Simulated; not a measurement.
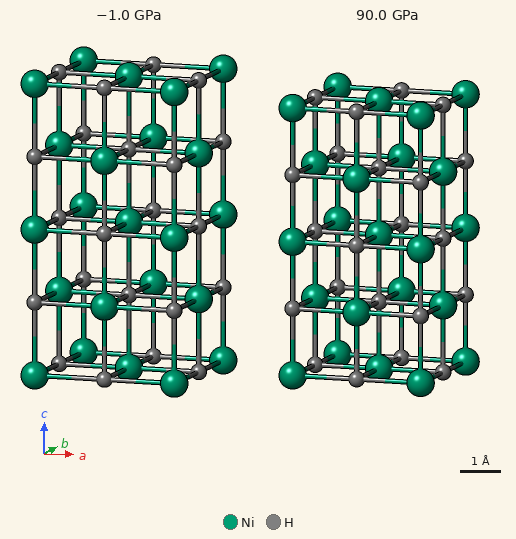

Crystalline NiH (set up in Fm-3m), relaxed (cell and atoms) at several target pressures. The picture shows the first and the last member. Style: ball-and-stick. Shown: the conventional cell (4 times the calculation's cell), repeated 1 × 1 × 2 with one cell outlined, slightly off an axis. Lengths and directions refer to the drawn axes.

Computed with an electronic-structure code: DFT PBE, scalar-relativistic, plane waves, PAW. (plane-wave cutoff 420 eV; k-point mesh 20 × 20 × 20; occupations gaussian; smearing width 0.1 eV; no spin polarisation; cell and atoms relaxed; force threshold 0.008 eV/Å)

```csv
pressure (GPa),volume (Å³/atom),a (Å)
−1.0,6.480,3.729
0.0,6.445,3.722
1.0,6.414,3.716
4.0,?,?
12.0,6.110,3.656
25.0,5.830,3.600
50.0,5.431,3.515
90.0,4.993,3.418
```

Fill in the missing row.

Murnaghan's form V = V₀(1 + B′P/B₀)^(−1/B′), with V₀ = 6.445 Å³ from the row at zero pressure, fits the other rows with B₀ = 203 GPa and B′ = 4.01 (largest miss 0.003 Å³). At 4.0 GPa it gives 6.445 × (1 + 4.01 × 4.0/203)^(−1/4.01) = 6.324 Å³ per atom. The calculation gives 6.322 Å³/atom (a = 3.698 Å). The estimate is 0.002 Å³/atom too high. From the first member to the last: Ni–Ni 2.637 → 2.417 Å, H–Ni 1.864 → 1.709 Å.

The whole series:

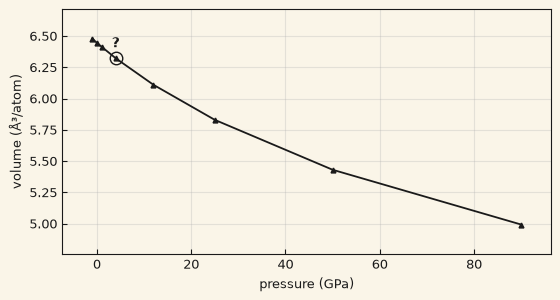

Run times: 8 of the runs behind this (inputs of 2 atoms) took 7.1 to 15 s of wall time each (median 14 s), on one thread of Arm Neoverse V1 (where recorded). Of these: PBE cell relaxation, 7.1 s. Launch command of the longest: `dft run input.yaml --threads 1 --pin off --max-ram 1331MiB --backend cpu --events-out ev --progress --plain --runs-dir out`. Some hosts were shared, so the times are rough. The program was a development build.
